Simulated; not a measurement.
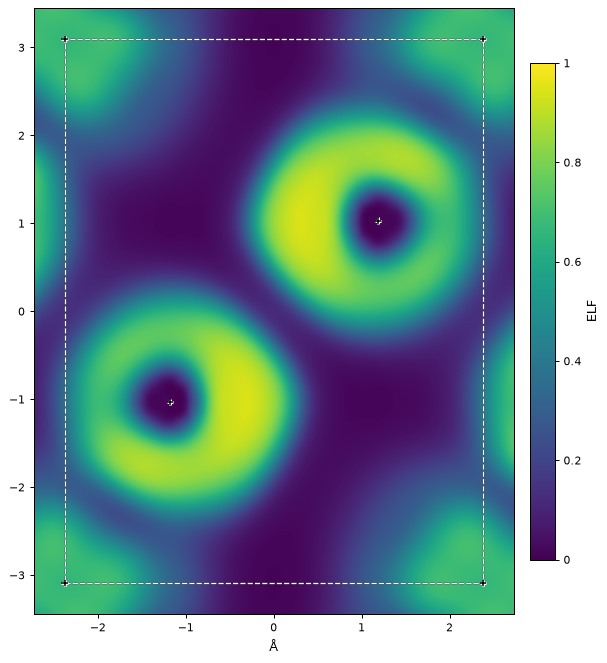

The ELF on a plane through atoms (crosses mark nuclei in the plane).

Theory: Kohn-Sham DFT of a periodic cell, PBEsol, built-in PAW.

Candidates:
A. PtS2, a = 3.57 Å, b = 3.57 Å, c = 4.76 Å, α = 90.00°, β = 90.00°, γ = 120.00°. Space group P-3m1.
B. TiNi, a = 2.99 Å, b = 2.99 Å, c = 2.99 Å, α = 90.00°, β = 90.00°, γ = 90.00°. Space group Pm-3m; a cell that goes back to a database of computed crystals (as listed there, or changed since), not necessarily the ambient phase; computed pressure about −3 GPa in this cell; the program warned that a starting moment wasn't kept; spin-polarised, but the moments vanished.
C. FeSb, a = 4.06 Å, b = 4.06 Å, c = 5.13 Å, α = 90.00°, β = 90.00°, γ = 120.00°. Space group P6₃/mmc; computed pressure about −9 GPa in this cell; spin-polarised.

Question: Which system is this?

Answer: Candidate A: PtS2 on the (110) plane of the conventional cell, which holds Pt and S. Pt–S (2.38 Å): the ELF peaks at about 0.90 in the valence shell of S, 0.8 Å from its nucleus, and is about 0.45 at the midpoint.

Wall times: PBEsol band structure (2 runs, 2 to 4 atoms), 1.6 to 11 s each; PBEsol cell relaxation (3 atoms), 6.5 s. They ran on 2 threads of various AMD EPYC and Intel Xeon processors. Each time covers all that its run computed. The hosts were shared, so the times are rough. The program was a development build.
